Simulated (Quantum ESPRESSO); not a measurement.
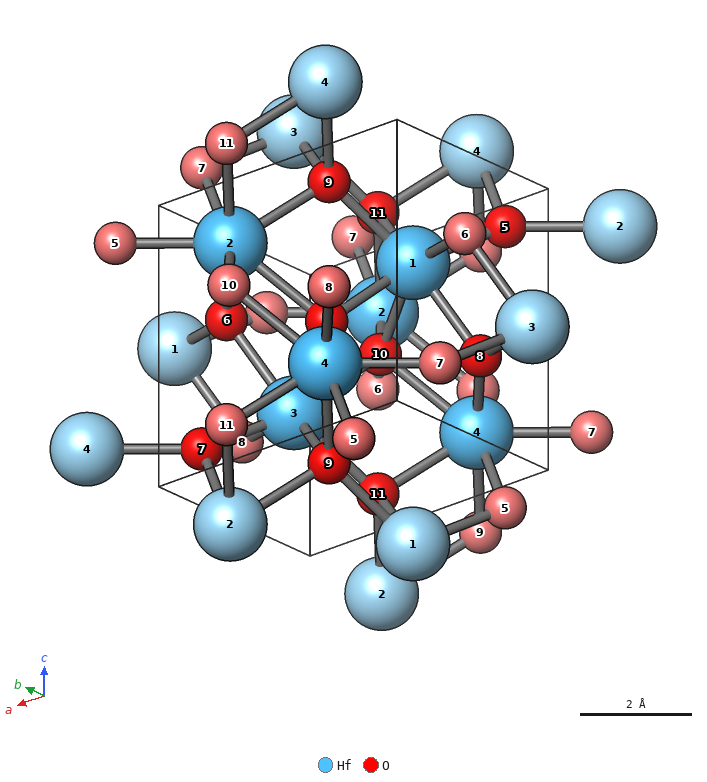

The input geometry (ball-and-stick view of the cell of the calculation, seen at an oblique angle; neighbours outside the cell are drawn fainter; atoms are numbered from 1 in the order of the input).

**HfO2: band-structure run (part 1 of 3)**

- system: HfO2 (P2₁/c, 12 atoms in the cell)
- method: Kohn-Sham DFT of a periodic cell, PBE, SG15 PBE 1.2, no spin polarisation (Quantum ESPRESSO 7.5)

The structure derives from an entry of the Crystallography Open Database.

Input:
```
&CONTROL
  calculation = 'scf'
  prefix = 'pwscf'
  outdir = './tmp'
  pseudo_dir = './pseudo'
  tprnfor = .true.
  tstress = .true.
  disk_io = 'low'
/
&SYSTEM
  ibrav = 0
  nat = 12
  ntyp = 2
  ecutwfc = 70
  nbnd = 96
  occupations = 'smearing'
  smearing = 'fd'
  degauss = 0.00367493
/
&ELECTRONS
  conv_thr = 2.4d-09
  electron_maxstep = 120
  mixing_beta = 0.5
/
ATOMIC_SPECIES
Hf   178.4900 Hf_ONCV_PBE-1.2.upf
O     15.9990 O_ONCV_PBE-1.2.upf
CELL_PARAMETERS bohr
   9.6716183058    0.0000000000    0.0000000000
   0.0000000000    9.7995527645    0.0000000000
  -1.6226380164    0.0000000000    9.8527809459
ATOMIC_POSITIONS bohr
Hf     1.5157031277    4.5107341375    6.9757689097
Hf     5.7219581536    9.4105105197    7.8034025092
Hf     6.5332771618    5.2888186270    2.8770120362
Hf     2.3270221359    0.3890422447    2.0493784368
O     -0.6562535302    1.6502446855    8.3423496269
O      7.8939148115    6.5500210678    6.4368217920
O      8.7052338196    8.1493080789    1.5104313190
O      0.1550654780    3.2495316967    3.4159591540
O      2.7493076140    7.2702881960    9.6567106051
O      4.4883536673    2.3705118137    5.1224608138
O      5.2996726755    2.5292645685    0.1960703408
O      3.5606266222    7.4290409507    4.7303201321
K_POINTS automatic
5 5 5 0 0 0
```

File bands.in:
```
&CONTROL
  calculation = 'bands'
  prefix = 'pwscf'
  outdir = './tmp'
  pseudo_dir = './pseudo'
  disk_io = 'low'
  verbosity = 'high'
/
&SYSTEM
  ibrav = 0
  nat = 12
  ntyp = 2
  ecutwfc = 70
  nbnd = 96
  occupations = 'smearing'
  smearing = 'fd'
  degauss = 0.00367493
/
&ELECTRONS
  conv_thr = 1d-08
  electron_maxstep = 120
  mixing_beta = 0.5
  diago_full_acc = .true.
/
ATOMIC_SPECIES
Hf   178.4900 Hf_ONCV_PBE-1.2.upf
O     15.9990 O_ONCV_PBE-1.2.upf
CELL_PARAMETERS bohr
   9.6716183058    0.0000000000    0.0000000000
   0.0000000000    9.7995527645    0.0000000000
  -1.6226380164    0.0000000000    9.8527809459
ATOMIC_POSITIONS bohr
Hf     1.5157031277    4.5107341375    6.9757689097
Hf     5.7219581536    9.4105105197    7.8034025092
Hf     6.5332771618    5.2888186270    2.8770120362
Hf     2.3270221359    0.3890422447    2.0493784368
O     -0.6562535302    1.6502446855    8.3423496269
O      7.8939148115    6.5500210678    6.4368217920
O      8.7052338196    8.1493080789    1.5104313190
O      0.1550654780    3.2495316967    3.4159591540
O      2.7493076140    7.2702881960    9.6567106051
O      4.4883536673    2.3705118137    5.1224608138
O      5.2996726755    2.5292645685    0.1960703408
O      3.5606266222    7.4290409507    4.7303201321
K_POINTS crystal
60
 0.0000000000  0.0000000000  0.0000000000 1
 0.0000000000  0.0000000000  0.0833333333 1
 0.0000000000  0.0000000000  0.1666666667 1
 0.0000000000  0.0000000000  0.2500000000 1
 0.0000000000  0.0000000000  0.3333333333 1
 0.0000000000  0.0000000000  0.4166666667 1
 0.0000000000  0.0000000000  0.5000000000 1
-0.0865462035  0.0000000000  0.5145201305 1
-0.1730924069  0.0000000000  0.5290402610 1
-0.2596386104  0.0000000000  0.5435603915 1
-0.3461848138  0.0000000000  0.5580805220 1
-0.4327310173  0.0000000000  0.5726006525 1
-0.5000000000  0.0000000000  0.5000000000 1
-0.5000000000  0.0833333333  0.5000000000 1
-0.5000000000  0.1666666667  0.5000000000 1
-0.5000000000  0.2500000000  0.5000000000 1
-0.5000000000  0.3333333333  0.5000000000 1
-0.5000000000  0.4166666667  0.5000000000 1
-0.5000000000  0.5000000000  0.5000000000 1
-0.5672689827  0.5000000000  0.4273993475 1
-0.5538151862  0.5000000000  0.3419194780 1
-0.5403613896  0.5000000000  0.2564396085 1
-0.5269075931  0.5000000000  0.1709597390 1
-0.5134537965  0.5000000000  0.0854798695 1
-0.5000000000  0.5000000000  0.0000000000 1
-0.5000000000  0.4285714286  0.0000000000 1
-0.5000000000  0.3571428571  0.0000000000 1
-0.5000000000  0.2857142857  0.0000000000 1
-0.5000000000  0.2142857143  0.0000000000 1
-0.5000000000  0.1428571429  0.0000000000 1
-0.5000000000  0.0714285714  0.0000000000 1
-0.5000000000  0.0000000000  0.0000000000 1
-0.5112114971  0.0000000000  0.0712332246 1
-0.5224229942  0.0000000000  0.1424664492 1
-0.5336344914  0.0000000000  0.2136996738 1
-0.5448459885  0.0000000000  0.2849328984 1
-0.5560574856  0.0000000000  0.3561661229 1
-0.5672689827  0.0000000000  0.4273993475 1
-0.4327310173  0.5000000000  0.5726006525 1
-0.3606091810  0.5000000000  0.5605005437 1
-0.2884873448  0.5000000000  0.5484004350 1
-0.2163655086  0.5000000000  0.5363003262 1
-0.1442436724  0.5000000000  0.5242002175 1
-0.0721218362  0.5000000000  0.5121001087 1
 0.0000000000  0.5000000000  0.5000000000 1
 0.0000000000  0.5000000000  0.4285714286 1
 0.0000000000  0.5000000000  0.3571428571 1
 0.0000000000  0.5000000000  0.2857142857 1
 0.0000000000  0.5000000000  0.2142857143 1
 0.0000000000  0.5000000000  0.1428571429 1
 0.0000000000  0.5000000000  0.0714285714 1
 0.0000000000  0.5000000000  0.0000000000 1
 0.0000000000  0.0000000000  0.5000000000 1
 0.0000000000  0.0714285714  0.5000000000 1
 0.0000000000  0.1428571429  0.5000000000 1
 0.0000000000  0.2142857143  0.5000000000 1
 0.0000000000  0.2857142857  0.5000000000 1
 0.0000000000  0.3571428571  0.5000000000 1
 0.0000000000  0.4285714286  0.5000000000 1
 0.0000000000  0.5000000000  0.5000000000 1
```

Run as:
```bash
OMP_NUM_THREADS=1 mpirun -n 2 pw.x -nk 2 -in pw.in > pw.out
OMP_NUM_THREADS=1 mpirun -n 2 pw.x -nk 2 -in bands.in > bands.out
```

The program's output:
```
This program is part of the open-source Quantum ESPRESSO suite
     for quantum simulation of materials; please cite
         "P. Giannozzi et al., J. Phys.:Condens. Matter 21 395502 (2009);
         "P. Giannozzi et al., J. Phys.:Condens. Matter 29 465901 (2017);
         "P. Giannozzi et al., J. Chem. Phys. 152 154105 (2020);
          URL
     in publications or presentations arising from this work. More details at

     Message from routine setup:
     using ibrav=0 with symmetry is DISCOURAGED, use correct ibrav instead

     K-points division:     npool     =       2
     Subspace diagonalization in iterative solution of the eigenvalue problem:
     a serial algorithm will be used

     G-vector sticks info
     --------------------
     sticks:   dense  smooth     PW     G-vecs:    dense   smooth      PW
     Sum        2115    2115    593                73909    73909   10905

     Using Slab Decomposition

     bravais-lattice index     =            0
     lattice parameter (alat)  =       9.6716  a.u.
     unit-cell volume          =     933.8223 (a.u.)^3
     number of atoms/cell      =           12
     number of atomic types    =            2
     number of electrons       =       152.00
     number of Kohn-Sham states=           96
     kinetic-energy cutoff     =      70.0000  Ry
     charge density cutoff     =     280.0000  Ry
     scf convergence threshold =      2.4E-09
     mixing beta               =       0.5000
     number of iterations used =            8  plain     mixing
     Exchange-correlation= PBE
                           (   1   4   3   4   0   0   0)

     celldm(1)=   9.671618  celldm(2)=   0.000000  celldm(3)=   0.000000
     celldm(4)=   0.000000  celldm(5)=   0.000000  celldm(6)=   0.000000

     crystal axes: (cart. coord. in units of alat)
               a(1) = (   1.000000   0.000000   0.000000 )
               a(2) = (   0.000000   1.013228   0.000000 )
               a(3) = (  -0.167773   0.000000   1.018731 )

     reciprocal axes: (cart. coord. in units 2 pi/alat)
               b(1) = (  1.000000 -0.000000  0.164688 )
               b(2) = (  0.000000  0.986945 -0.000000 )
               b(3) = (  0.000000  0.000000  0.981613 )

     PseudoPot. # 1 for Hf read from file:
     Hf_ONCV_PBE-1.2.upf
     Pseudo is Norm-conserving, Zval = 26.0
     Generated using ONCVPSP code by D. R. Hamann
     Using radial grid of  602 points,  8 beta functions with:
                l(1) =   0
                l(2) =   0
                l(3) =   1
                l(4) =   1
                l(5) =   2
                l(6) =   2
                l(7) =   3
                l(8) =   3

     PseudoPot. # 2 for O  read from file:
     O_ONCV_PBE-1.2.upf
     Pseudo is Norm-conserving, Zval =  6.0
     Generated using ONCVPSP code by D. R. Hamann
     Using radial grid of  602 points,  4 beta functions with:
                l(1) =   0
                l(2) =   0
                l(3) =   1
                l(4) =   1

     atomic species   valence    mass     pseudopotential
     Hf               26.00   178.49000     Hf( 1.00)
     O                 6.00    15.99900     O ( 1.00)

      4 Sym. Ops., with inversion, found ( 2 have fractional translation)

   Cartesian axes

     site n.     atom                  positions (alat units)
         1        Hf     tau(   1) = (   0.1567166   0.4663888   0.7212618  )
         2        Hf     tau(   2) = (   0.5916237   0.9730027   0.8068352  )
         3        Hf     tau(   3) = (   0.6755102   0.5468391   0.2974696  )
         4        Hf     tau(   4) = (   0.2406032   0.0402251   0.2118961  )
         5        O      tau(   5) = (  -0.0678535   0.1706276   0.8625598  )
         6        O      tau(   6) = (   0.8161938   0.6772415   0.6655372  )
         7        O      tau(   7) = (   0.9000804   0.8426003   0.1561715  )
         8        O      tau(   8) = (   0.0160330   0.3359863   0.3531942  )
         9        O      tau(   9) = (   0.2842655   0.7517137   0.9984586  )
        10        O      tau(  10) = (   0.4640747   0.2450998   0.5296384  )
        11        O      tau(  11) = (   0.5479613   0.2615141   0.0202728  )
        12        O      tau(  12) = (   0.3681521   0.7681280   0.4890929  )

     number of k points=    39  Fermi-Dirac smearing, width (Ry)=  0.0037
                       cart. coord. in units 2pi/alat
        k(    1) = (   0.0000000   0.0000000   0.0000000), wk =   0.0160000
        k(    2) = (   0.0000000   0.0000000   0.1963226), wk =   0.0320000
        k(    3) = (   0.0000000   0.0000000   0.3926452), wk =   0.0320000
        k(    4) = (   0.0000000   0.1973890   0.0000000), wk =   0.0320000
        k(    5) = (   0.0000000   0.1973890   0.1963226), wk =   0.0640000
        k(    6) = (   0.0000000   0.1973890   0.3926452), wk =   0.0640000
        k(    7) = (   0.0000000   0.3947779   0.0000000), wk =   0.0320000
        k(    8) = (   0.0000000   0.3947779   0.1963226), wk =   0.0640000
        k(    9) = (   0.0000000   0.3947779   0.3926452), wk =   0.0640000
        k(   10) = (   0.2000000   0.0000000   0.0329377), wk =   0.0320000
        k(   11) = (   0.2000000   0.0000000   0.2292603), wk =   0.0320000
        k(   12) = (   0.2000000   0.0000000   0.4255829), wk =   0.0320000
        k(   13) = (   0.2000000   0.0000000  -0.3597076), wk =   0.0320000
        k(   14) = (   0.2000000   0.0000000  -0.1633849), wk =   0.0320000
        k(   15) = (   0.2000000   0.1973890   0.0329377), wk =   0.0640000
        k(   16) = (   0.2000000   0.1973890   0.2292603), wk =   0.0640000
        k(   17) = (   0.2000000   0.1973890   0.4255829), wk =   0.0640000
        k(   18) = (   0.2000000   0.1973890  -0.3597076), wk =   0.0640000
        k(   19) = (   0.2000000   0.1973890  -0.1633849), wk =   0.0640000
        k(   20) = (   0.2000000   0.3947779   0.0329377), wk =   0.0640000
        k(   21) = (   0.2000000   0.3947779   0.2292603), wk =   0.0640000
        k(   22) = (   0.2000000   0.3947779   0.4255829), wk =   0.0640000
        k(   23) = (   0.2000000   0.3947779  -0.3597076), wk =   0.0640000
        k(   24) = (   0.2000000   0.3947779  -0.1633849), wk =   0.0640000
        k(   25) = (   0.4000000   0.0000000   0.0658753), wk =   0.0320000
        k(   26) = (   0.4000000   0.0000000   0.2621979), wk =   0.0320000
        k(   27) = (   0.4000000   0.0000000   0.4585205), wk =   0.0320000
        k(   28) = (   0.4000000   0.0000000  -0.3267699), wk =   0.0320000
        k(   29) = (   0.4000000   0.0000000  -0.1304473), wk =   0.0320000
        k(   30) = (   0.4000000   0.1973890   0.0658753), wk =   0.0640000
        k(   31) = (   0.4000000   0.1973890   0.2621979), wk =   0.0640000
        k(   32) = (   0.4000000   0.1973890   0.4585205), wk =   0.0640000
        k(   33) = (   0.4000000   0.1973890  -0.3267699), wk =   0.0640000
        k(   34) = (   0.4000000   0.1973890  -0.1304473), wk =   0.0640000
        k(   35) = (   0.4000000   0.3947779   0.0658753), wk =   0.0640000
        k(   36) = (   0.4000000   0.3947779   0.2621979), wk =   0.0640000
        k(   37) = (   0.4000000   0.3947779   0.4585205), wk =   0.0640000
        k(   38) = (   0.4000000   0.3947779  -0.3267699), wk =   0.0640000
        k(   39) = (   0.4000000   0.3947779  -0.1304473), wk =   0.0640000

     Dense  grid:    73909 G-vectors     FFT dimensions: (  54,  54,  54)

     Initial potential from superposition of free atoms

     starting charge     151.5063, renormalised to     152.0000
     Starting wfcs are random

     Self-consistent Calculation

     iteration #  1     ecut=    70.00 Ry     beta= 0.50
     Davidson diagonalization with overlap
     ethr =  1.00E-02,  avg # of iterations = 13.4

     total energy              =   -2045.77349059 Ry
     estimated scf accuracy    <       4.15634031 Ry

     iteration #  2     ecut=    70.00 Ry     beta= 0.50
     Davidson diagonalization with overlap
     ethr =  2.73E-03,  avg # of iterations =  2.7

     total energy              =   -2046.94594261 Ry
     estimated scf accuracy    <       1.37794276 Ry

     iteration #  3     ecut=    70.00 Ry     beta= 0.50
     Davidson diagonalization with overlap
     ethr =  9.07E-04,  avg # of iterations =  2.0

     total energy              =   -2047.20996576 Ry
     estimated scf accuracy    <       0.06850166 Ry

     iteration #  4     ecut=    70.00 Ry     beta= 0.50
     Davidson diagonalization with overlap
     ethr =  4.51E-05,  avg # of iterations =  6.9

     total energy              =   -2047.21816669 Ry
     estimated scf accuracy    <       0.02388767 Ry

     iteration #  5     ecut=    70.00 Ry     beta= 0.50
     Davidson diagonalization with overlap
     ethr =  1.57E-05,  avg # of iterations =  4.9

     total energy              =   -2047.22079478 Ry
     estimated scf accuracy    <       0.00156869 Ry

     iteration #  6     ecut=    70.00 Ry     beta= 0.50
     Davidson diagonalization with overlap
     ethr =  1.03E-06,  avg # of iterations =  6.9

     total energy              =   -2047.22101203 Ry
     estimated scf accuracy    <       0.00019911 Ry

     iteration #  7     ecut=    70.00 Ry     beta= 0.50
     Davidson diagonalization with overlap
     ethr =  1.31E-07,  avg # of iterations =  1.4

     total energy              =   -2047.22101454 Ry
     estimated scf accuracy    <       0.00005377 Ry

     iteration #  8     ecut=    70.00 Ry     beta= 0.50
     Davidson diagonalization with overlap
     ethr =  3.54E-08,  avg # of iterations =  2.0

     total energy              =   -2047.22102004 Ry
     estimated scf accuracy    <       0.00000967 Ry

     iteration #  9     ecut=    70.00 Ry     beta= 0.50
     Davidson diagonalization with overlap
     ethr =  6.36E-09,  avg # of iterations =  2.0

     total energy              =   -2047.22102078 Ry
     estimated scf accuracy    <       0.00000265 Ry

     iteration # 10     ecut=    70.00 Ry     beta= 0.50
     Davidson diagonalization with overlap
     ethr =  1.74E-09,  avg # of iterations =  1.6

     total energy              =   -2047.22102062 Ry
     estimated scf accuracy    <       0.00000074 Ry

     iteration # 11     ecut=    70.00 Ry     beta= 0.50
     Davidson diagonalization with overlap
     ethr =  4.89E-10,  avg # of iterations =  2.1

     total energy              =   -2047.22102078 Ry
     estimated scf accuracy    <       0.00000005 Ry

     iteration # 12     ecut=    70.00 Ry     beta= 0.50
     Davidson diagonalization with overlap
     ethr =  3.17E-11,  avg # of iterations =  3.8

     total energy              =   -2047.22102078 Ry
     estimated scf accuracy    <       0.00000002 Ry

     iteration # 13     ecut=    70.00 Ry     beta= 0.50
     Davidson diagonalization with overlap
     ethr =  1.32E-11,  avg # of iterations =  2.0

     total energy              =   -2047.22102079 Ry
     estimated scf accuracy    <          5.8E-09 Ry

     iteration # 14     ecut=    70.00 Ry     beta= 0.50
     Davidson diagonalization with overlap
     ethr =  3.83E-12,  avg # of iterations =  1.5

     End of self-consistent calculation

          k = 0.0000 0.0000 0.0000 (  9201 PWs)   bands (ev):

   -43.5624 -43.5430 -43.5395 -43.5389 -12.6379 -12.6135 -12.5814 -12.3982
   -12.3303 -12.2835 -12.2704 -12.2295 -12.1983 -12.1958 -12.1380 -12.0867
    -1.2393   0.0967   0.2588   0.2593   0.7344   0.7531   0.8536   0.9770
     6.5000   6.5145   6.5146   6.5183   6.5374   6.5429   6.5493   6.5516
     6.5613   6.5632   6.5689   6.5696   6.5779   6.5897   6.5898   6.6008
     6.6121   6.6186   6.6202   6.6251   6.6327   6.6396   6.6456   6.6459
     6.6590   6.6776   6.6817   6.7473  11.3496  11.4416  11.9795  12.1753
    12.2818  12.6191  13.4433  13.7255  13.8582  14.0324  14.1188  14.2293
    14.8214  14.9194  14.9873  14.9931  15.2207  15.6814  15.7561  15.7971
    16.2894  16.3041  16.6401  16.7821  21.3380  21.8969  22.0736  22.2904
    22.4628  22.7076  23.0424  23.1389  23.3819  23.4909  24.1266  24.1525
    24.3607  24.7777  25.3098  25.6966  25.8606  26.2042  27.0412  27.1956

          k = 0.0000 0.0000 0.1963 (  9230 PWs)   bands (ev):

   -43.5605 -43.5445 -43.5396 -43.5394 -12.6117 -12.5741 -12.5637 -12.4230
   -12.3522 -12.2763 -12.2683 -12.2498 -12.1989 -12.1886 -12.1445 -12.1236
    -1.0838   0.1416   0.2061   0.2706   0.6394   0.7467   0.7940   0.9489
     6.5006   6.5106   6.5174   6.5187   6.5361   6.5437   6.5451   6.5535
     6.5600   6.5610   6.5700   6.5711   6.5785   6.5868   6.5897   6.5961
     6.6153   6.6154   6.6247   6.6255   6.6339   6.6420   6.6464   6.6497
     6.6590   6.6740   6.6796   6.7371  11.4676  11.6466  12.2337  12.2401
    12.4619  12.7164  13.2672  13.6009  13.6373  13.9576  14.1945  14.3148
    14.5704  14.7799  14.9927  15.1729  15.2653  15.4506  15.5717  15.9544
    16.0164  16.2548  16.5168  16.6462  21.3985  21.8230  21.8868  22.3758
    22.6860  22.7312  23.2930  23.3225  23.4790  23.6382  23.8763  24.1865
    24.6444  24.8858  25.1476  25.7839  25.8601  26.2794  26.8316  27.2149

          k = 0.0000 0.0000 0.3926 (  9235 PWs)   bands (ev):

   -43.5554 -43.5491 -43.5397 -43.5397 -12.5400 -12.5216 -12.4921 -12.4495
   -12.4324 -12.3316 -12.2462 -12.2397 -12.2155 -12.1898 -12.1743 -12.1600
    -0.6712  -0.1547   0.2459   0.2998   0.6323   0.6788   0.7329   0.8532
     6.5027   6.5062   6.5191   6.5193   6.5354   6.5379   6.5494   6.5531
     6.5566   6.5572   6.5740   6.5741   6.5776   6.5808   6.5895   6.5909
     6.6145   6.6170   6.6264   6.6286   6.6370   6.6407   6.6522   6.6538
     6.6653   6.6662   6.6837   6.7111  11.8298  12.2108  12.2310  12.5265
    12.8290  12.9507  13.1192  13.1978  13.3139  13.9754  14.1332  14.2037
    14.3568  14.6758  14.6850  15.1401  15.1632  15.3749  15.5325  15.8703
    16.0864  16.1203  16.2258  16.4099  21.5143  21.6485  21.9492  22.1267
    22.8672  22.9619  23.4827  23.5208  23.6146  23.6886  24.3424  24.3440
    24.5942  24.9461  25.5120  25.7819  25.8727  26.3086  26.4800  27.0419

          k = 0.0000 0.1974 0.0000 (  9232 PWs)   bands (ev):
```

Timing: the PBE band structure behind this (12 atoms in its input) needed 16 min of wall time on 2 MPI ranks of Intel Xeon Platinum 8488C (Sapphire Rapids). The host was shared with other jobs, which can slow a run.
